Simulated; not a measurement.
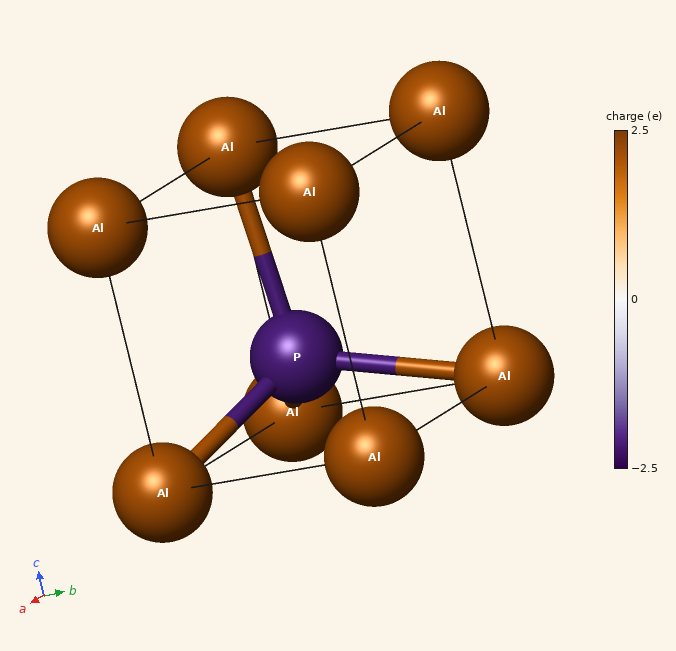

The figure gives a ball-and-stick picture of the atoms, viewed slightly off an axis. Lines trace the edges of the simulation cell. The atoms of this AlP cell are coloured by their Bader charge.

All computed values are from the program, DFT, PAW plane waves, PBE. Settings: an energy cutoff of 420 eV, k-grid 8×8×8, Fermi-Dirac smearing of 0.1 eV, no spin polarisation.

> Give the charges by element.

Most positive: Al; most negative: P. Charges: about Al +2.1 e; P -2.1 e.

The model is a structure as deposited in the Crystallography Open Database, scaled to 100.4 % of the listed volume; its atoms and cell weren't optimised. It was run through an electronic-structure code as a DFT input.

Cost: the run behind this (2 atoms in its input) took 15 s (wall time) on one thread (processor not recorded). The program was a development build.
